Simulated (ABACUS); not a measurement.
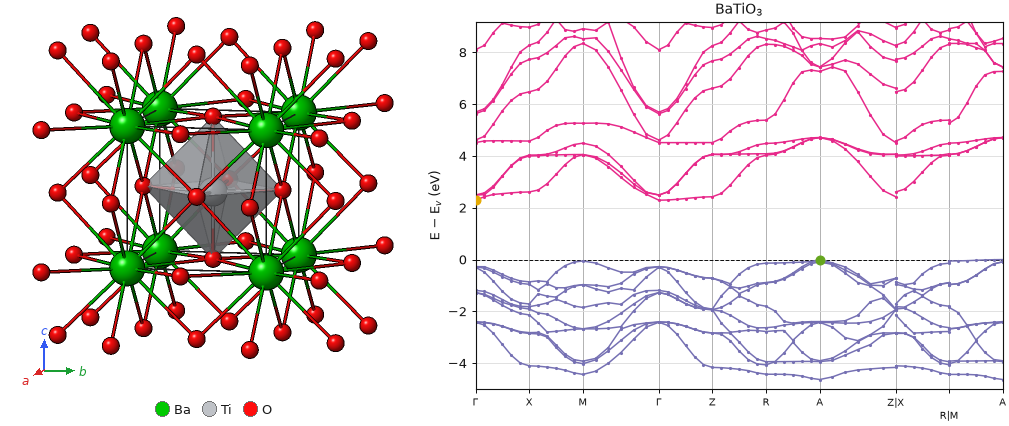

Band structure of BaTiO₃, space group P4mm, 5 atoms in the cell (a = 4.000 Å, c = 4.018 Å (tetragonal axes)), beside the structure. Level of theory: r2SCAN, SG15 ONCV 1.2 PBE, no spin polarisation, no spin-orbit coupling, 1320 eV cutoff, Fermi-Dirac smearing of 0.05 eV; code ABACUS 3.10.1. Energies are counted from the top of the valence band. The path has few k points, so lines between them are rough.

A semiconductor. The gap along this path is 2.29 eV and indirect, from the valence-band top at A to the conduction-band bottom at Γ; the smallest direct gap is 2.56 eV, at Γ. At M the top valence band lies only 0.05 eV lower. The top valence level at A is a single band, not degenerate (spin aside). The next level lies only 0.09 eV lower. The top valence band spans 1.0 eV and the lowest conduction band 2.4 eV. The direct gaps are 3.47 eV at X, 4.71 eV at A and 2.56 eV at Γ.

The density is read from an earlier self-consistent run, whose mesh may be coarse. The potentials were made for another functional. LDA, GGA and most meta-GGA functionals understate gaps.

Run time: a run of the ABACUS calculation behind this (5 atoms in its input, one SCF iteration) needed 48 s on 4 MPI ranks of Intel Xeon 6975P-C (Granite Rapids). The command was `OMP_NUM_THREADS=1 mpirun -np 4 abacus > log`. The host was shared, so the time is rough.
